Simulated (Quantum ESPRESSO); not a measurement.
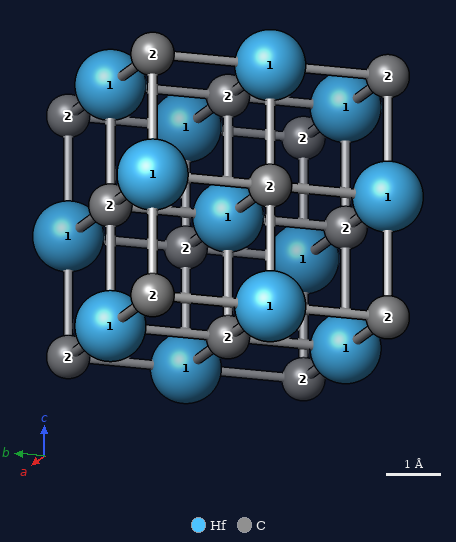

Fig. 1: The structure (ball-and-stick view of the cell 4 times as large as that of the calculation, set on its symmetry axes, seen at an oblique angle; atoms are numbered from 1 in the order of the input). An atom can appear more than once, as a periodic image. Near neighbours in the periodic cell (some may lie outside the picture): Hf has 6 C at 2.33 Å; C has 6 Hf at 2.33 Å.

## Relaxation of cell and atoms of HfC

- system: HfC (Fm-3m, 2 atoms in the cell)
- method: Kohn-Sham DFT of a periodic cell, PBEsol with D3, GBRV 1.5 PBEsol, no spin polarisation (Quantum ESPRESSO 7.5)

The structure derives from an entry of the Crystallography Open Database.

What the program printed:
```
Step          Energy          fmax
LBFGS:    0    -2315.489935        0.694734
LBFGS:    1    -2315.505805        0.418935
LBFGS:    2    -2315.513936        0.016094
converged True
cell (A) [ 3.2472  3.2472  3.2472 60.     60.     60.    ]
energy -2315.51393627 eV
forces (eV/A)
[[ 0. -0. -0.]
 [-0.  0. -0.]]
stress (eV/A^3, Voigt)
[-0.00132949 -0.00132949 -0.00132949  0.         -0.         -0.        ]
Fermi level 16.0631 eV
```

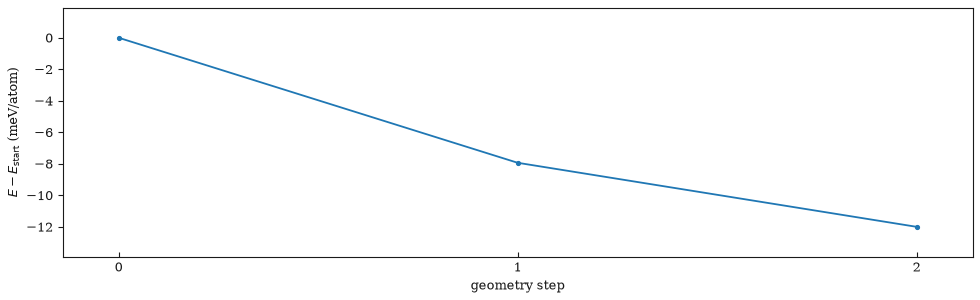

Fig. 2: Progress of the relaxation, step by step (steps are counted from 0).

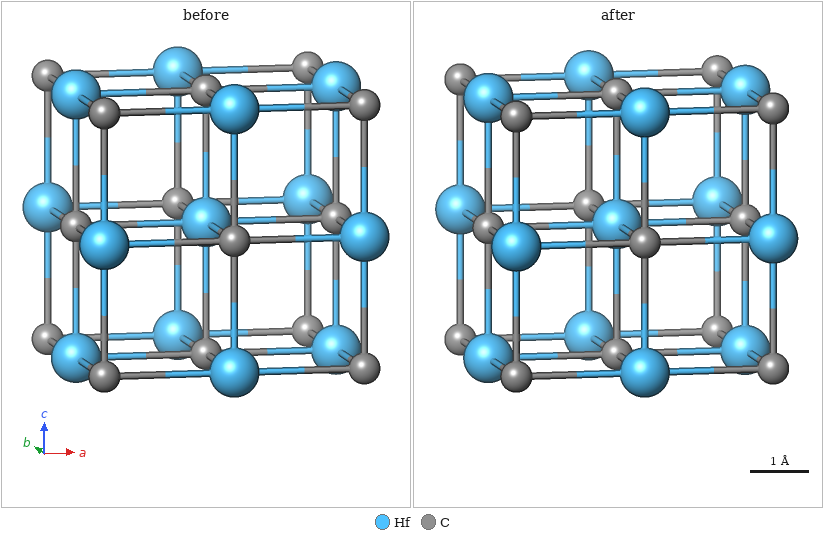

Fig. 3: Before (left) and after (right) the relaxation, at one scale (ball-and-stick view of the cell 4 times as large as that of the calculation, set on its symmetry axes, seen slightly off an axis). The atoms keep their places relative to the cell (all moves are under 0.005 Å). The drawn cell changes as follows: a = b = c 4.650 → 4.592 Å (−1.2 %); the volume changes by −3.7 %. Among the contacts that change: Hf1–C2 2.325 → 2.296 Å. The space group stays Fm-3m (No. 225). Over 2 geometry steps the energy falls by 12.0 meV per atom. All forces vanish by symmetry, so only the cell relaxes. (Atoms are counted from 1 in the order of the input.)

The run was set up as follows.

Input file:
```python
import numpy as np
from ase.calculators.espresso import Espresso, EspressoProfile
from ase.io import read

atoms = read('POSCAR')

input_data = {
    'control': {'calculation': 'scf', 'prefix': 'pwscf', 'outdir': './tmp', 'tprnfor': True, 'tstress': True, 'disk_io': 'low'},
    'system': {'ecutwfc': 45.0, 'ecutrho': 360.0, 'nbnd': 14, 'occupations': 'smearing', 'smearing': 'fd', 'degauss': 0.00367493, 'vdw_corr': 'grimme-d3', 'dftd3_version': 3},
    'electrons': {'conv_thr': 4e-10, 'electron_maxstep': 120, 'mixing_beta': 0.5},
}
pseudopotentials = {'C': 'c_pbesol_v1.2.uspp.F.UPF', 'Hf': 'hf_pbesol_v1.uspp.F.UPF'}
profile = EspressoProfile(command='mpirun -n 2 pw.x -nk 2', pseudo_dir='pseudo')
dft = Espresso(profile=profile, input_data=input_data, pseudopotentials=pseudopotentials, kpts=(10, 10, 10), koffset=(0, 0, 0))
atoms.calc = dft

from ase.optimize import LBFGS
from ase.filters import FrechetCellFilter
done = LBFGS(FrechetCellFilter(atoms), trajectory='opt.traj').run(fmax=0.02, steps=30)
print('converged', done)
print('cell (A)', np.round(atoms.cell.cellpar(), 5))
print(f'energy {atoms.get_potential_energy():.8f} eV')
print('forces (eV/A)')
print(np.round(atoms.get_forces(), 6))
print('stress (eV/A^3, Voigt)')
print(np.round(atoms.get_stress(), 8))
print(f'Fermi level {dft.get_fermi_level():.4f} eV')
```

File POSCAR:
```
HfC
1.0
    0.0000000000      2.3250000000      2.3250000000
    2.3250000000      0.0000000000      2.3250000000
    2.3250000000      2.3250000000      0.0000000000
Hf C
1 1
Direct
    0.5000000000      0.5000000000      0.5000000000
    0.0000000000      0.0000000000      0.0000000000
```

Launched with:
```bash
OMP_NUM_THREADS=1 python run.py
```

Summary:

```csv
quantity,value
outcome,converged
space group (tolerance 0.01 Å),Fm-3m (225)
electrons treated,16
free energy,−2315.5141 eV
Fermi energy,16.063 eV
gap on the k-point mesh,none (metallic)
pressure,0.21 GPa
final volume,24.21 Å³
largest force (length of the vector) at the end,under 0.001 eV/Å
final cell,"a = 3.247 Å, b = 3.247 Å, c = 3.247 Å, α = 60.00°, β = 60.00°, γ = 60.00°"
hardware,"2 threads of Intel Xeon (Granite Rapids), 96 GiB of memory available, shared host"
wall time,20 s (CPU time 38 s)
peak memory,0.28 GiB
```

Remarks:

Further notes kept with the run: negative rho. Spin–orbit coupling is left out, which matters for Hf.
